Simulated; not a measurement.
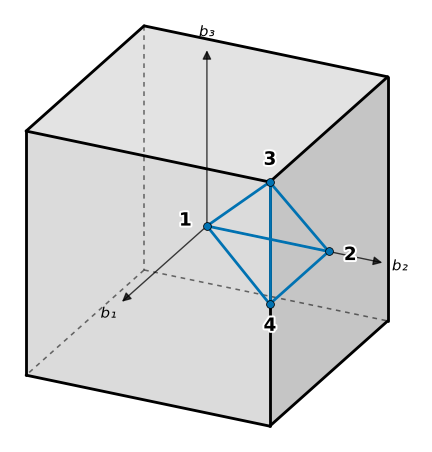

Crystal: NaNbO₃, the end point of a relaxation with DFT PBE, scalar-relativistic, plane waves, PAW. The first Brillouin zone of a simple cubic lattice (cP; extended symbol cP2) is drawn with its special points numbered. Symmetry computed with spglib at a tolerance of 0.002 Å; standard conventional cell.

a = 3.976 Å, b = 3.976 Å, c = 3.976 Å, α = 90.00°, β = 90.00°, γ = 90.00°.

Labels and path follow the convention of Hinuma et al. (2017), as computed by seekpath; the arrows show the directions of the reciprocal primitive vectors b₁, b₂, b₃, in which coordinates are given.

Q: Which special point is each number?

A:
```tsv
no.	label	coordinates
1	Γ	(0, 0, 0)
2	X	(0, 1/2, 0)
3	R	(1/2, 1/2, 1/2)
4	M	(1/2, 1/2, 0)
```

Cost: the PBE cell relaxation behind this (5 atoms in its input) took 7 s (wall time) on 4 threads of Intel Xeon Platinum 8259CL (Skylake/Cascade Lake), with a peak memory of 0.47 GiB. The host was shared with other jobs. The program was a development build.
